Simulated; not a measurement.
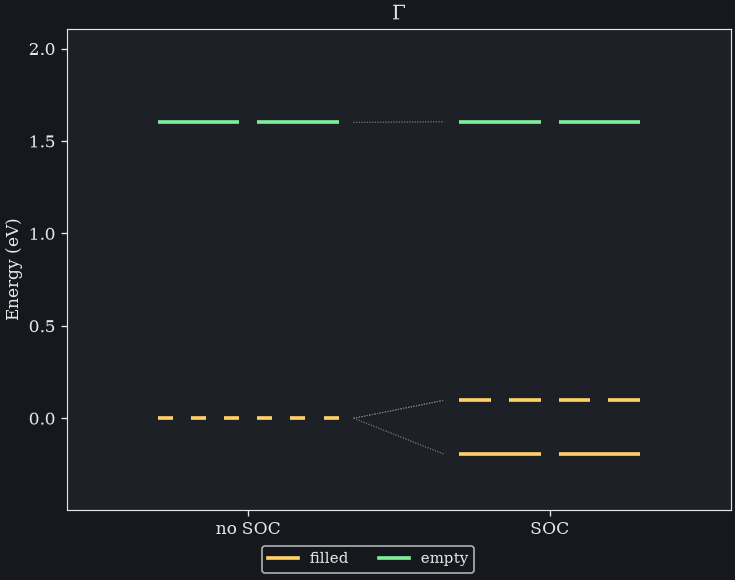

Levels at Γ, each bar one state with spin counted. Zero is the valence top without spin-orbit coupling, and the two sets are aligned on the mean of the six top valence states at Γ.

System: zincblende AlAs, space group F-43m, 2 atoms in the primitive cell, volume scaled by a factor 1.06; cubic a = 5.772 Å. Run without spin-orbit coupling: PBE with D3(BJ) dispersion, built-in PAW, 8×8×8 k mesh, 420 eV cutoff, Fermi-Dirac smearing of 0.05 eV. Run with it: PBE, built-in PAW, 8×8×8 k mesh, 420 eV cutoff, Fermi-Dirac smearing of 0.05 eV. Neither carries moments.

How does spin-orbit coupling split the valence top at Γ?

The threefold valence top at Γ (six states with spin) splits into a fourfold level on top and a twofold one 0.29 eV below it, the split-off level.

What happens to the direct gaps?

The vertical gap goes from 1.60 to 1.51 eV at Γ. A third of the splitting is 0.10 eV, which accounts for the change at Γ: the fourfold level rises by about that much.

And the smallest gap over all k points computed?

It narrows from 1.54 eV (valence top at Γ, conduction bottom at X) to 1.44 eV.

LDA, GGA and most meta-GGA functionals understate gaps.

Wall times with 2 atoms in the input: PBE+D3(BJ) single point, 1.1 s on 2 threads of Arm Neoverse V2; PBE single point with spin-orbit coupling, 12 s on 2 threads of Intel Xeon at 2.5 GHz (Skylake/Cascade Lake). The times give a sense of scale, and aren't a controlled comparison. The hosts were shared with other jobs. The program was a development build.
